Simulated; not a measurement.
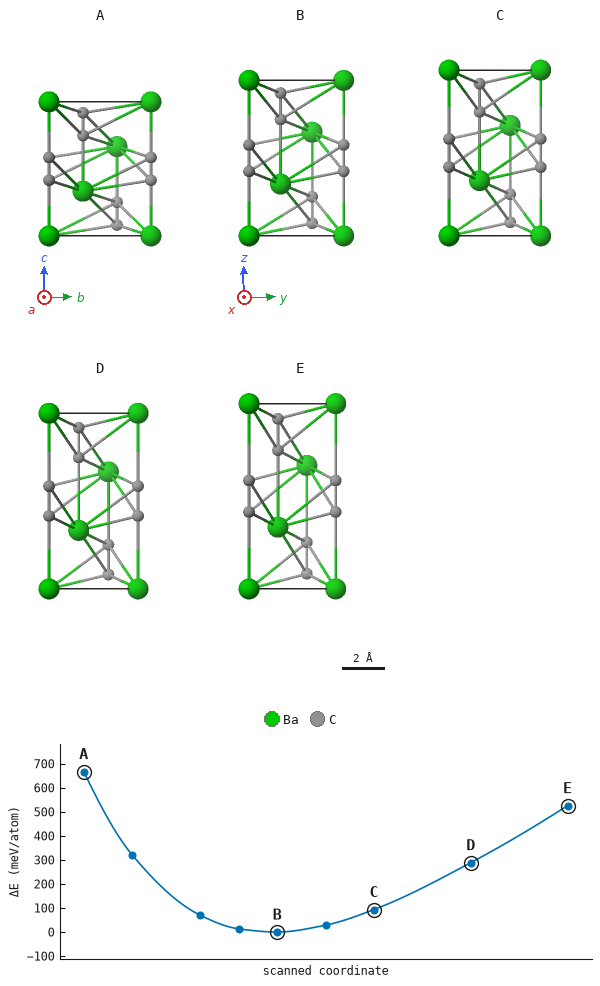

Frames of a one-coordinate scan of crystalline BaC2 (R-3m). x, y and z are the Cartesian axes of the input. Style: ball-and-stick. Shown: the conventional cell (3 times the calculation's cell), along the a axis. Lengths and directions refer to the drawn axes.

The calculation used DFT LDA, scalar-relativistic, plane waves, PAW. Set-up: plane-wave cutoff 420 eV; k-point mesh 9 × 9 × 9; occupations gaussian; smearing width 0.05 eV; no spin polarisation. Energies (free energies at the smearing named) are counted from the cell as listed in its source, which wasn't relaxed.

Which coordinate changes from frame to frame?

The ratio of the cell's length along z to its lengths across, counted as 1 for the reference, is changed at fixed volume (a c/a path), with the atoms kept at their fractional coordinates. In the frames the relative ratio is 0.80 (A), 1.00 (B), 1.10 (C), 1.20 (D), 1.30 (E). Of the computed points the lowest is at the relative ratio 1.00, 0 meV/atom. At the ends of the scan the energy is 668 meV/atom (0.80) and 526 meV/atom (1.30). The unrelaxed reference is under a pressure of −5.5 GPa. The distortion keeps the space group R-3m. At the relative ratio 1.30 the cell of the drawing goes a 5.238 → 4.799 Å, b 5.238 → 4.799 Å, c 7.458 → 8.883 Å.

Run times: 9 of the runs behind this (LDA single point; inputs of 3 atoms) needed 2.4 to 2.9 s of wall time each (median 2.5 s), on one thread (processor not recorded). The program was a development build.
